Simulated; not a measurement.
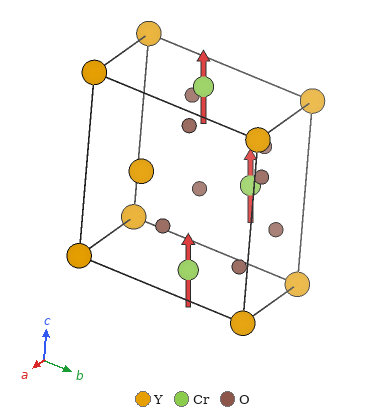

This spheres-only model is shown slightly off an axis. The box is the simulation cell; atoms on or close to its faces, edges and corners are drawn wherever they repeat. Arrows are the site magnetic moments above 0.25 μB (those induced on non-metal atoms are left out); longer means larger, and red and blue are up and down (without spin-orbit coupling the axis itself is arbitrary).

This is the lowest state found for YCrO4. Method used: DFT, PAW plane waves, PBE+U. It ran with a cutoff energy of 420 eV, 4×4×4 k-mesh, Fermi-Dirac smearing of 0.1 eV, U = 6.49 eV and J = 0.80 eV on Cr d, collinear spins.

Question: What do the arrows say about the order?

Answer: Ferromagnetic (within this cell). Site moments: 2 Cr +0.8 μB. The net spin moment of the whole cell is 2.0 μB, including what lies between the atoms and on sites without an arrow.

Shown is a structure as deposited in the Crystallography Open Database, scaled to 96.5 % of the listed volume, as it stood before any relaxation. An electronic-structure calculation with the program was run on it.

At this level of theory the cell isn't at rest (compressed, at 16 GPa and force components up to 2.0 eV/Å), so its distances can differ from those at equilibrium, the more so the softer the solid, and its magnetic state may change on relaxation.

Cost: the run behind this (12 atoms in its input) took 2.9 min on 2 threads (processor not recorded). The program was a development build.
